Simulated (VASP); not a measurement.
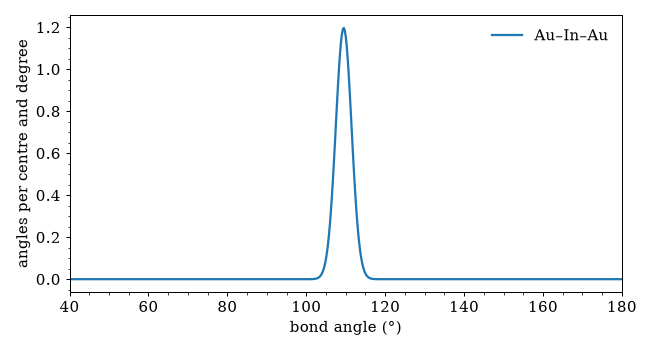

Bond-angle distributions computed from the structure of In2Au; each angle is a Gaussian of σ = 2.0°. Bonds counted: Au–In up to 3.20 Å. Structure used: coordinates from a relaxation with VASP, VASP Kohn-Sham DFT of a periodic cell, RPBE with D4, VASP PAW PBE potentials, recommended.

Give the groups of angles for each curve.

Au–In–Au: 109° (6 per centre)

What coordination geometry do the angles point to, counting the bonds named above alone?

In has 4 Au neighbours in a tetrahedral arrangement.

The structure has space group Fm-3m (No. 225); other forms of this composition would give other results.

The RPBE+D4 cell relaxation behind this (3 atoms in its input) took 3.1 min of wall time on one MPI rank of AMD EPYC 7R43 (Zen 3). Command: `mpirun -np 1 vasp_std > vasp.out`. The host was shared with other jobs.
